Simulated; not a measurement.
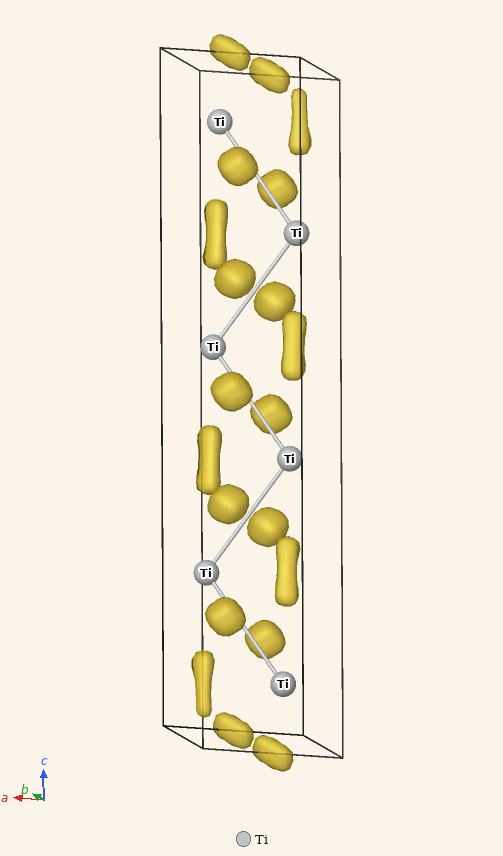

Figure. Ti. Isosurface of the ELF at 0.65 (yellow), seen at an oblique angle. Only the valence region is drawn (cores and ρ < 0.01 e/Å³ removed). Sticks mark near contacts.

Space group P-1; a point of a scan over the structure, not its minimum; not relaxed (largest force 0.3 eV/Å); computed without spin polarisation; PAW files of the earlier set (soft_1).

The calculation used an electronic-structure code, DFT PBEsol, scalar-relativistic, plane waves, PAW.

In a PAW calculation such maps are meaningful between the atoms, not at the nuclei.

**Describe the localisation domains.**

The ELF exceeds this value in twelve pockets between the atoms, centred on no nucleus (multi-centre or interstitial), counted in one cell of 6 atoms. Regions shared between cells count once. There are no localised bonds or lone pairs at this value. Profiles from the grid: Ti–Ti (2.63 Å): the ELF is about 0.15 at the midpoint; no localised pair shows between them. Ti–Ti (2.84 Å): the ELF is about 0.20 at the midpoint: no localised pair shows between them.

**Does the calculation give a band gap?**

It has no gap at the Fermi level at this level of theory.

Timing: a run of the PBEsol single point behind this (6 atoms in its input) took 81 s of wall time on 4 threads of Arm Neoverse V1, with a peak memory of 2.2 GiB. Command: `dft run input.yaml --threads 4 --pin off --max-ram 8192MiB --backend cpu --events-out ev --progress --plain --runs-dir out`. The host was shared, so the time is rough. The program was a development build.
